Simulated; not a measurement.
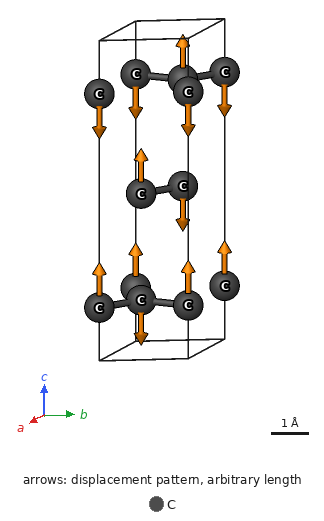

Normal modes of a crystal of C relaxed at 8 GPa, at the zone centre. The optical levels lie at 854, 1618 (×2) cm⁻¹. One mode is drawn. The orange arrows give the relative displacements of the atoms. The picture is a ball-and-stick view of the conventional cell (3 times the calculation's cell), seen slightly off an axis. Lengths and directions refer to the drawn axes.

Theory: DFT PBEsol, scalar-relativistic, plane waves, PAW. (plane-wave cutoff 420 eV; k-point mesh 18 × 18 × 18; occupations fixed; target pressure 8 GPa; no spin polarisation)

Frequencies are those without the non-analytic (LO–TO) term.

Which of these frequencies is the drawn mode's?

The level at 854 cm⁻¹. This is the A₁g mode, the lowest optical level, Raman-active by symmetry. All motion is along c; atoms of one kind move against one another, with no net shift of their sublattice; the C–C bond lengths don't change to first order, so for these it is a bending, tilting or sliding motion.

Limits of the set-up: without a dispersion correction the spacing of layers or molecules that only dispersion holds together is unreliable.

Timing: the PBEsol phonon run behind this took 2.8 min of wall time on one thread of Intel Xeon at 2.7 GHz, with a peak memory of 1.5 GiB. The command was `dft run input.yaml --threads 1 --pin off --max-ram 3072MiB --backend cpu --events-out ev --progress --plain --runs-dir out`. The host was shared, and the program was a development build.
